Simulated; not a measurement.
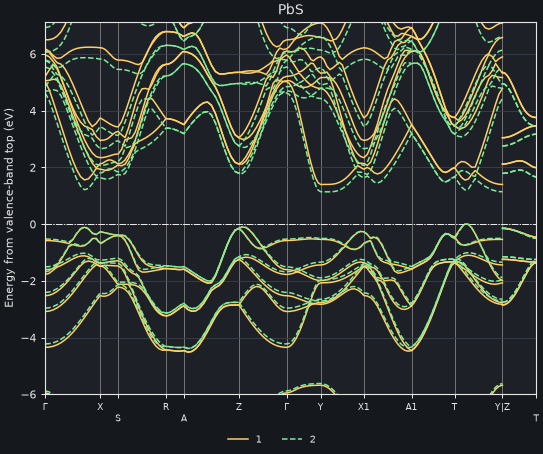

Band structures of PbS, space group Cmcm, 4 atoms in the primitive cell (a = 6.34 Å, b = 6.34 Å, c = 4.28 Å, α = 90.00°, β = 90.00°, γ = 141.71°), by two methods on the same cell. Each is counted from its own valence-band top.

Which curve is which? The methods: PBE, r2SCAN.

Answer. 1 is r2SCAN; 2 is PBE. r2SCAN gives a gap of 1.40 eV along the path and PBE gives a gap of 1.14 eV along the path.

Settings. r2SCAN: built-in PAW, no spin polarisation, no spin-orbit coupling, 7×7×6 k mesh, 500 eV cutoff, Fermi-Dirac smearing of 0.05 eV. PBE: built-in PAW, no spin polarisation, no spin-orbit coupling, 7×7×6 k mesh, 420 eV cutoff, Fermi-Dirac smearing of 0.05 eV.

In reduced coordinates of the cell that was run, X is (0.28, 0.28, 0), S is (0, 0.5, 0), R is (0, 0.5, 0.5), A is (0.28, 0.28, 0.5), Z is (0, 0, 0.5), Y is (−0.5, 0.5, 0), X1 is (−0.28, 0.72, 0), A1 is (−0.28, 0.72, 0.5) and T is (−0.5, 0.5, 0.5). Spin-orbit coupling is left out, which matters for Pb. The usual form of PbS is rocksalt. r2SCAN: the PAW data sets were made with another functional.

Wall-clock times with 4 atoms in the input: PBE band structure, 42 s; r2SCAN band structure, 51 s. They ran on 2 threads of AMD EPYC (Zen 3). The times give a sense of scale, and aren't a controlled comparison. The hosts were shared with other jobs. The program was a development build.
